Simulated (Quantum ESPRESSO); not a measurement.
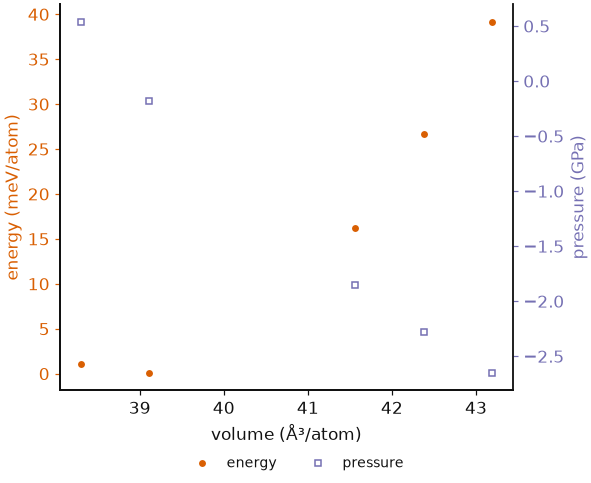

The figure shows the energy and pressure against volume for HgI₂, space group Cmc2_1 (No. 36).

Cell as given: a = 4.396 Å, b = 4.396 Å, c = 13.943 Å, α = 90.00°, β = 90.00°, γ = 114.85°; 6 atoms.

Method: plane-wave DFT, no spin polarisation; energies at scaled volumes of the given cell, shape and fractions fixed, counted from the fit's minimum, third-order Birch-Murnaghan fit (Quantum ESPRESSO 7.5). Level: LDA.

k mesh 7×7×2; occupations Fermi–Dirac; smearing width 0.05 eV; potentials GBRV 1.5 LDA; wave cutoff 612.3 eV; density cutoff 4898 eV.

The points at volume 39.93 Å³/atom and 40.75 Å³/atom are left out of the plot. What values does the calculation give there?

```
volume (Å³/atom)  energy (meV/atom)  pressure (GPa)
           39.93               2.58           -0.81
           40.75               8.09           -1.36
```

Note: spin-orbit coupling left out, heavy elements; shape and atomic fractions are frozen while scaling, which makes layered, chain and framework solids too stiff.

Run time: the LDA equation of state behind this (6 atoms in its input) took 13 min of wall time on 2 MPI ranks of Intel Xeon Platinum 8488C (Sapphire Rapids). The command was `OMP_NUM_THREADS=1 mpirun -n 2 pw.x -nk 2 -in pw.in > pw.out`. The host was shared with other jobs.
